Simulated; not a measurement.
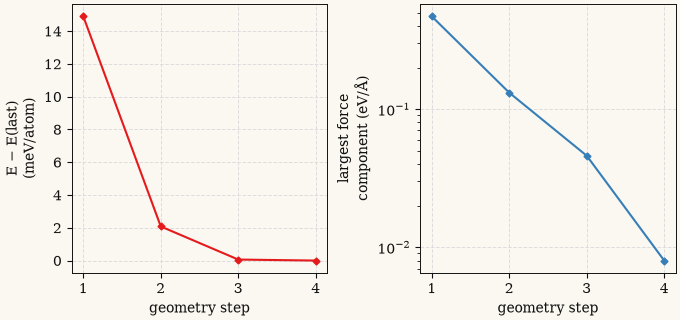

History of a geometry optimisation. Only the atoms move.

- system: Al₁₆As₁₅ (defect cell, 31 atoms in the cell, total charge +3)
- method: unnamed code, DFT PBE, scalar-relativistic, plane waves, PAW; cutoff 420 eV, 2×2×2 k-mesh, Gaussian smearing of 0.01 eV

Question: How did it end, and what did it gain?

Answer: The optimisation met its thresholds at geometry 4, counting the start as the first. The energy fell by about 15 meV/atom from the first step to the last. The largest force component goes from about 0.47 eV/Å at the start to 8 × 10⁻³ eV/Å at the end.

Cost: the PBE relaxation behind this (31 atoms in its input) took 54 s on 4 threads (processor not recorded). The program was a development build.
